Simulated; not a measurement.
# Sc3Al: what the fields show

```cif
data_structure
_symmetry_space_group_name_H-M 'P 1'
_symmetry_Int_Tables_number 1
_cell_length_a 4.0085
_cell_length_b 4.0085
_cell_length_c 5.2110
_cell_angle_alpha 90.000
_cell_angle_beta 90.000
_cell_angle_gamma 90.000
_cell_volume 83.73
loop_
_atom_site_label
_atom_site_type_symbol
_atom_site_fract_x
_atom_site_fract_y
_atom_site_fract_z
_atom_site_occupancy
Sc1 Sc 0.50000 0.00000 0.50000 1
Sc2 Sc 0.00000 0.50000 0.50000 1
Sc3 Sc 0.50000 0.50000 0.00000 1
Al1 Al 0.00000 0.00000 0.00000 1
```

Space group P4/mmm; a cell that goes back to a database of computed crystals (as listed there, or changed since), not necessarily the ambient phase.

All numbers below come from DFT PBEsol, scalar-relativistic, plane waves, PAW.

Core electrons are frozen (PAW), and the valence fields are smoothed inside the atomic spheres.

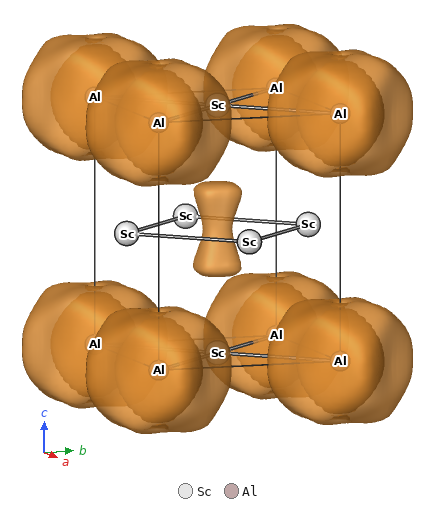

Figure 1. Isosurface of the ELF at 0.65 (orange), seen slightly off an axis. Core shells and regions of very low density are left out. Sticks mark near contacts.

**Identify the bonds, lone pairs and shells in this picture.**

The surface consists of one region wrapped around Al (its valence shell) and one pocket between the atoms, centred on no nucleus (multi-centre or interstitial), counted in one cell of 4 atoms. Any copies at cell faces, edges or corners count once. Along the contacts the grid gives the following. Sc–Sc (2.83 Å): the ELF is about 0.10 at the midpoint: no shared electron pair shows on this line. Sc–Al (2.83 Å): the ELF peaks at about 0.70 in the valence shell of Al, 1.1 Å from its nucleus, and is about 0.40 at the midpoint.

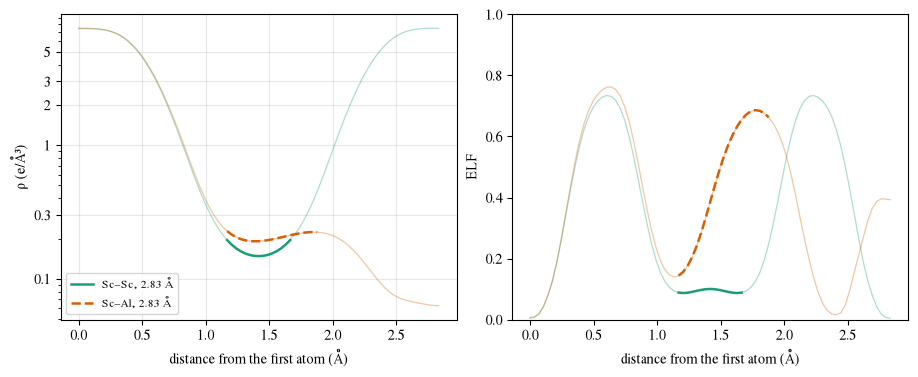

Figure 2. Valence charge density (pseudo) and ELF along straight lines between neighbouring atoms. Thin, pale parts lie inside the atomic spheres.

**Compare the contacts.**

Sc–Sc (2.83 Å): ρ is about 0.15 e/Å³ halfway; the ELF is about 0.10 at the midpoint; no shared electron pair shows on this line.
Sc–Al (2.83 Å): ρ is about 0.19 e/Å³ halfway; the ELF peaks at about 0.70 in the valence shell of Al, 1.1 Å from its nucleus, and is about 0.40 at the midpoint.

**Does the calculation make it a metal, or give it a gap?**

It is gapless in this calculation (a metal or semimetal).

Time and hardware: the PBEsol single point behind this (4 atoms in its input) took 19 s of wall time on one thread of Intel Xeon at 2.7 GHz, with a peak memory of 0.55 GiB. Launch command: `dft run input.yaml --threads 1 --pin off --max-ram 2560MiB --backend cpu --events-out ev --progress --plain --runs-dir out`. The host was shared with other jobs. The program was a development build.
